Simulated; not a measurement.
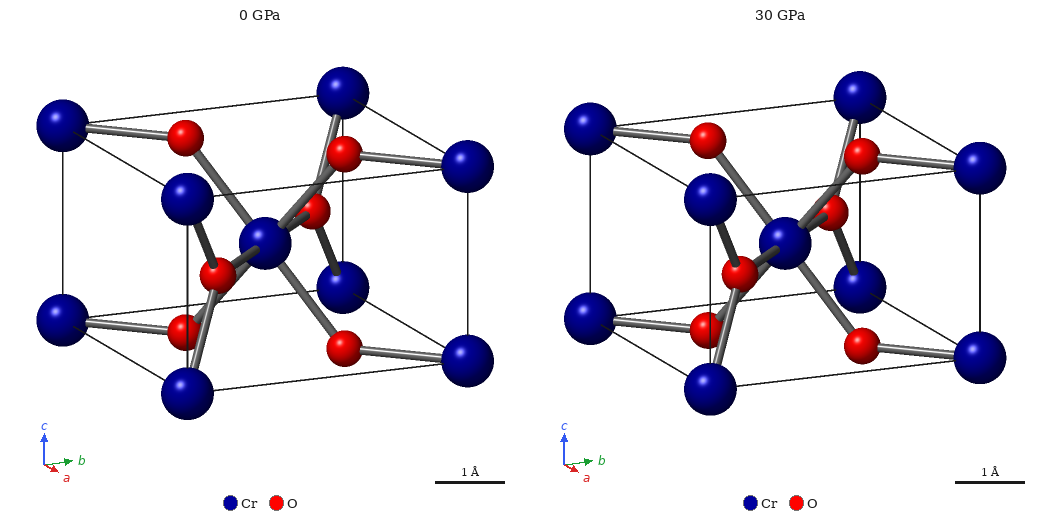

CrO₂, rutile, space group P4₂/mnm (No. 136), relaxed (cell and atoms) under a series of hydrostatic pressures; the conventional cell is drawn at the lowest and the highest, to one scale (sticks follow a distance rule). The start was a structure as deposited in the Crystallography Open Database.

Alike in all runs: unnamed code; functional PBE; potentials built-in PAW; cutoff 420 eV; k mesh 6 × 6 × 9 on the run's cell of 6 atoms; occupations fermi-dirac, width 0.05 eV; collinear spin, ferromagnetic start; no spin-orbit coupling.

| pressure (GPa) | volume (Å³/atom) | a (Å) | c (Å) | moment (μB/atom) |
| --- | --- | --- | --- | --- |
| 0.0 | 9.616 | 4.444 | 2.921 | 0.67 |
| 2.0 | 9.534 | 4.429 | 2.915 | 0.67 |
| 5.0 | 9.420 | 4.409 | 2.907 | 0.67 |
| 10.0 | ? | ? | ? | ? |
| 20.0 | 8.942 | 4.323 | 2.870 | 0.67 |
| 30.0 | 8.687 | 4.277 | 2.850 | 0.67 |

> Fit a third-order Birch-Murnaghan equation to the rows given and use it to fill in the volume that is left out.

The fit gives V0 = 9.62 Å³/atom, B0 = 232 GPa and B0′ = 4.7, which puts the volume at 10.0 GPa at 9.25 Å³/atom. The run gave volume 9.245 Å³/atom; a 4.378 Å; c 2.894 Å; moment 0.67 μB/atom.

> Which axis yields most up to 30 GPa?

The a axis: a −3.8 %, c −2.4 %, against −9.7 % in volume.

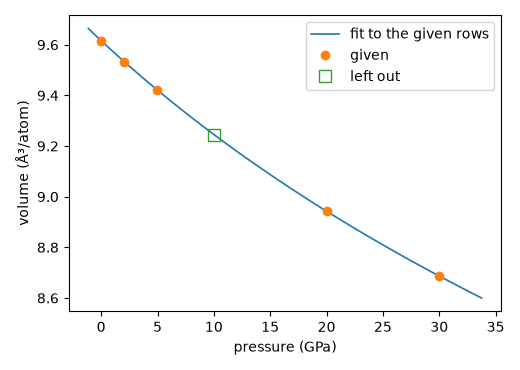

Volume against pressure, with the fit. The structure was kept in its own symmetry, so a change to another phase within this range wouldn't be seen.

Caveat: the plane-wave basis is chosen anew once the cell has moved, so the energies of steps on either side of that aren't comparable; the pressure holds a Pulay correction of +0.9 GPa for the finite cutoff; only a ferromagnetic start was run, and an antiferromagnetic order may lie lower in energy.

Run times: 6 timed runs behind this (PBE cell relaxation; inputs of 6 atoms) took 24 to 43 s of wall time each (median 36 s), on 2 threads of AMD EPYC 7R43 (Zen 3). Launch command: `dft run input.yaml --threads 2 --pin off --max-ram 5632MiB --backend cpu --events-out ev --progress --plain --runs-dir out`. The hosts were shared with other jobs. The program was a development build.
